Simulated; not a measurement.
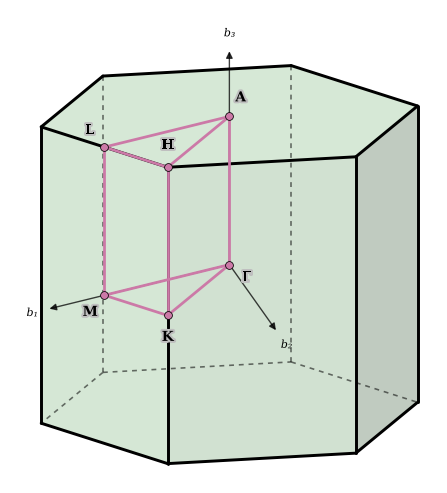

Crystal: IrRh5, the geometry relaxed with DFT PBE, scalar-relativistic, plane waves, PAW. The figure shows the first Brillouin zone with its special points and a band path. The drawing is computed from the coordinates (standard cell, symmetry found to 0.002 Å).

Labels and path follow the convention of Hinuma et al. (2017), as computed by seekpath; the arrows show the directions of the reciprocal primitive vectors b₁, b₂, b₃.

What lattice type do the shape and the labels point to?

Answer. A primitive hexagonal lattice (hP; extended symbol hP2). The zone is a hexagonal prism in its combinatorial type: 8 faces (6 with 4 edges, 2 with 6 edges), 18 edges, 12 vertices.

Write the standard path through the labelled points.

Answer. Γ–M–K–Γ–A–L–H–A | L–M | H–K

The PBE cell relaxation behind this (6 atoms in its input) took 1.7 min of wall time on one thread of Intel Xeon Platinum 8488C (Sapphire Rapids), with a peak memory of 0.57 GiB. The host was shared, so the time is rough. The program was a development build.
